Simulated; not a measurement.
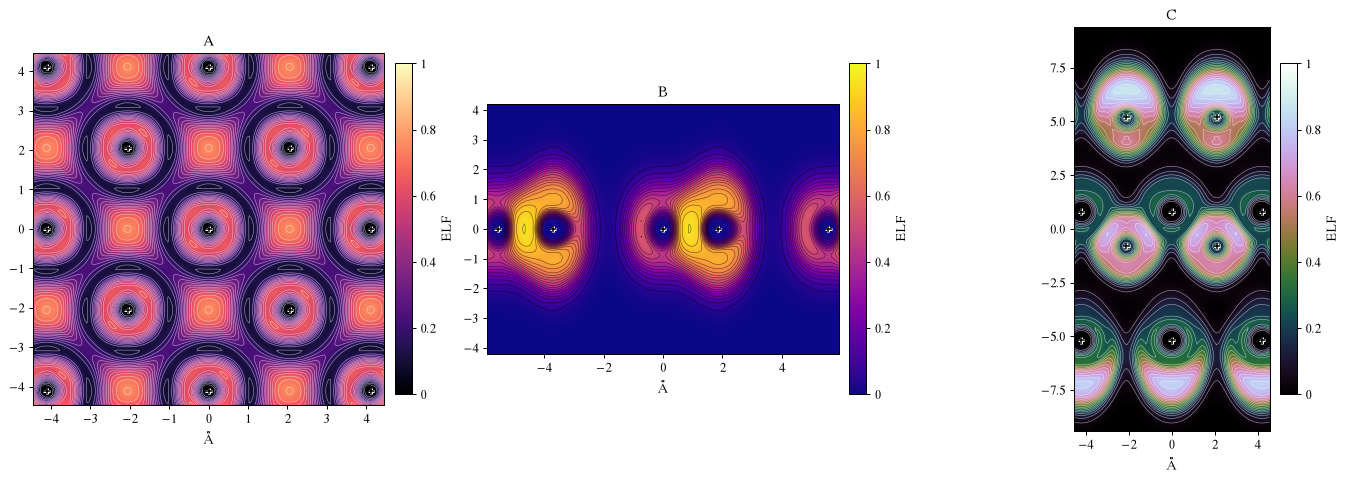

The ELF of 3 systems, each on a plane through atoms (crosses mark nuclei in the plane).

Computed with DFT PBE, scalar-relativistic, plane waves, PAW.

System 1: Ti, the (100) plane of the conventional cell. Space group Fm-3m; computed without spin polarisation.

System 2: InGaAs$_{2}$ (slab), the (100) plane of the calculation cell, a cut from vacuum to vacuum. Not relaxed (largest force component 0.5 eV/Å).

System 3: BP (slab), the (110) plane of the calculation cell, a cut from vacuum to vacuum. 

Question: Match each panel to its system.

Answer: Panel A is system 1, Ti: the plane holds Ti. Ti–Ti (2.91 Å): the ELF is about 0.25 at the midpoint (no shared electron pair shows on this line). Panel B is system 3, BP: the plane holds B and P. B–P (1.86 Å): the ELF peaks at about 0.95 between the atoms, as expected for a covalent bond. Panel C is system 2, InGaAs$_{2}$: the plane holds In and As. In–As (2.65 Å): the ELF peaks at about 0.75 between the atoms.

Wall times: PBE cell relaxation (2 runs), 11 to 13 s each on 1 to 4 threads; PBE single point (8 atoms), 2.1 min on one thread. They ran on AMD EPYC 7R43 (Zen 3) or Arm Neoverse V2. This isn't a like-for-like benchmark. The hosts were shared with other jobs. The program was a development build.
